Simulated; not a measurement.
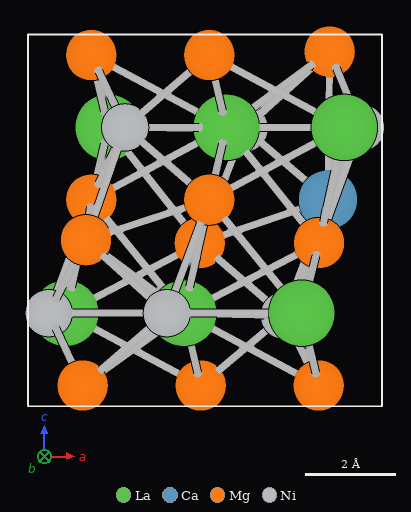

Starting structure of a defect cell of composition CaLa$_{6}$Mg$_{11}$Ni$_{6}$. Style: ball-and-stick. Shown: the cell of the calculation, along the b axis.

Atoms near the defect were shaken at random by about 0.05 Å in each direction, so part of the fall in energy undoes that.

These are results of DFT PBE, scalar-relativistic, plane waves, PAW, not measurements.

Input file:
```yaml
crystal:
  lattice:
    - [-6.3247714423, -5.1119052352, 0.0]
    - [6.3247714423, -5.1119052352, 0.0]
    - [0.0, 0.0, 8.3459799221]
  atoms:
    - { symbol: La, position: [0.5601633131, 0.5601633131, 0.75] }
    - { symbol: La, position: [0.8934966464, 0.2268299797, 0.75] }
    - { symbol: La, position: [0.2268299797, 0.8934966464, 0.75] }
    - { symbol: La, position: [0.4398366869, 0.4398366869, 0.25] }
    - { symbol: La, position: [0.7731700203, 0.1065033536, 0.25] }
    - { symbol: La, position: [0.1065033536, 0.7731700203, 0.25] }
    - { symbol: Ca, position: [0.8473728551, 0.8547614553, 0.5554680119] }
    - { symbol: Mg, position: [0.178794448, 0.5121277813, 0.5553687671] }
    - { symbol: Mg, position: [0.5121277813, 0.178794448, 0.5553687671] }
    - { symbol: Mg, position: [0.1545388854, 0.1545388854, 0.0553687671] }
    - { symbol: Mg, position: [0.4878722187, 0.821205552, 0.0553687671] }
    - { symbol: Mg, position: [0.821205552, 0.4878722187, 0.0553687671] }
    - { symbol: Mg, position: [0.1638207171, 0.1526407137, 0.4465005758] }
    - { symbol: Mg, position: [0.4852723308, 0.8247673848, 0.4386804142] }
    - { symbol: Mg, position: [0.8223293707, 0.4880309808, 0.4390751032] }
    - { symbol: Mg, position: [0.8520786535, 0.8543307805, 0.9539420359] }
    - { symbol: Mg, position: [0.178794448, 0.5121277813, 0.9446312329] }
    - { symbol: Mg, position: [0.5121277813, 0.178794448, 0.9446312329] }
    - { symbol: Ni, position: [0.2744548253, 0.2744548253, 0.75] }
    - { symbol: Ni, position: [0.6118032241, 0.9484431596, 0.7473809462] }
    - { symbol: Ni, position: [0.9402458733, 0.6087495643, 0.7494013732] }
    - { symbol: Ni, position: [0.7232657823, 0.7266711446, 0.2438931062] }
    - { symbol: Ni, position: [0.058878508, 0.3922118413, 0.25] }
    - { symbol: Ni, position: [0.3922118413, 0.058878508, 0.25] }
basis:
  ecutwfc: 420
  xc_grid: 2
kpoints:
  mp_grid: { grid: [3, 3, 3], shift: [0.0, 0.0, 0.0] }
hamiltonian:
  xc: pbe
scf:
  occupations: { method: gaussian, width: 0.05 }
output:
  forces: true
  stress: false
  eigenvalues: true
  write_density: true
  write_potential: true
  elf: true
  volumetric_format: npy
relax:
  adjacent_minimum: "off"
  f_tol: 0.03
  max_steps: 40
```

Command:
```bash
dft run input.yaml --threads 8 --pin off --max-ram 14336MiB --backend cpu --events-out ev --progress --plain --runs-dir out
```

Q: Predict the outcome.

A: Over 3 accepted moves (4 points after the start) the energy falls by 0.183 eV per cell of the calculation. Largest force component: 0.33 eV/Å at the start, 0.014 eV/Å at the end. 1 step only repeated the SCF at the same geometry. Ni20 moves most: 0.14 Å along [−3 −1 2]. By element the largest moves are Ni 0.14 Å, Mg 0.11 Å, La 0.10 Å, Ca 0.06 Å. The lattice vectors keep their values. Near-neighbour distances that change, for instance: La3–Ni20 3.068 → 2.874 Å, La2–Ni21 3.049 → 2.875 Å, La2–Ni20 2.863 → 3.019 Å, La5–Ca7 3.402 → 3.540 Å. The run took 2.5 min on 8 threads of Arm Neoverse V2, with other jobs on the host, peak memory 4 GiB.

After the run, drawn alike:

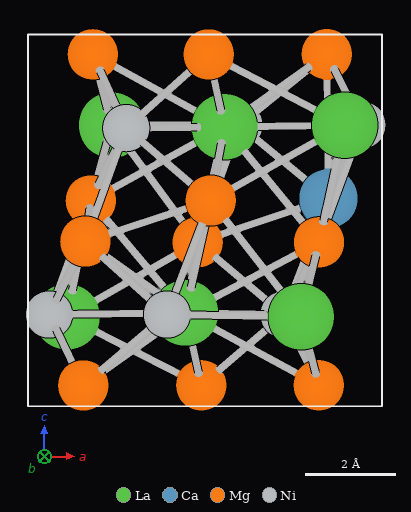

Limits of the set-up: the periodic images lie only 8.1 Å apart, so the values are limited by the cell's size; an element that often carries a moment was run without spin polarisation.
